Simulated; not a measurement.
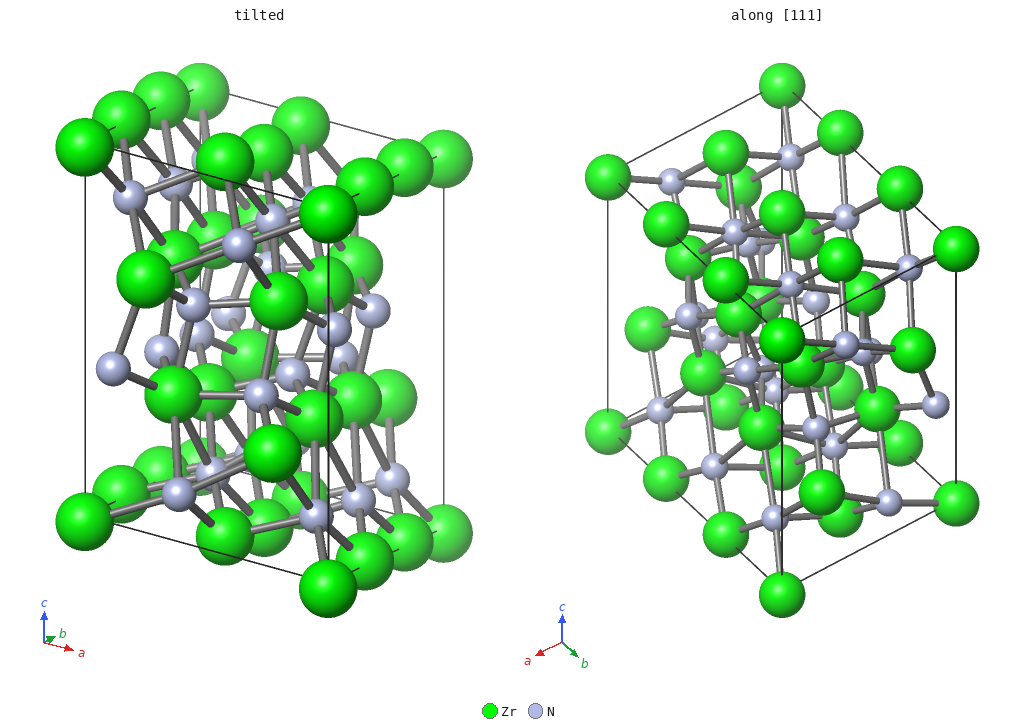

The structure above is drawn in ball-and-stick style and viewed slightly off an axis and along [111]. Atoms at the boundary of the conventional unit cell (the box) are drawn once for each face, edge or corner they touch. Cell: a = 5.962 Å, b = 10.326 Å, c = 8.698 Å, α = 90.00°, β = 103.21°, γ = 90.00°.

State composition, symmetry and coordination.

Formula: Zr9N11. Symmetry: Cm (No. 8), base-centred monoclinic lattice. The cell comprises 2 formula units: 18 Zr, 22 N. Counting atoms within bonding range gives coordination numbers of Zr 6 to 7 (mean 6.2) and N 4 to 6 (mean 5.1). Some metal-metal contacts may not be counted.

The structure was taken from a structure listed in the Materials Project. Later steps of the study changed the cell or its atoms. The atoms were relaxed in a fixed cell with the program, DFT PBE, scalar-relativistic, plane waves, PAW.

At this level of theory the cell isn't at rest (compressed, at 8 GPa), so its distances can differ from those at equilibrium, the more so the softer the solid.

The PBE relaxation behind this (20 atoms in its input) took 2.1 min (wall time) on 4 threads of Intel Xeon Platinum 8259CL (Skylake/Cascade Lake), with a peak memory of 1.2 GiB. The host was shared with other jobs. The program was a development build.
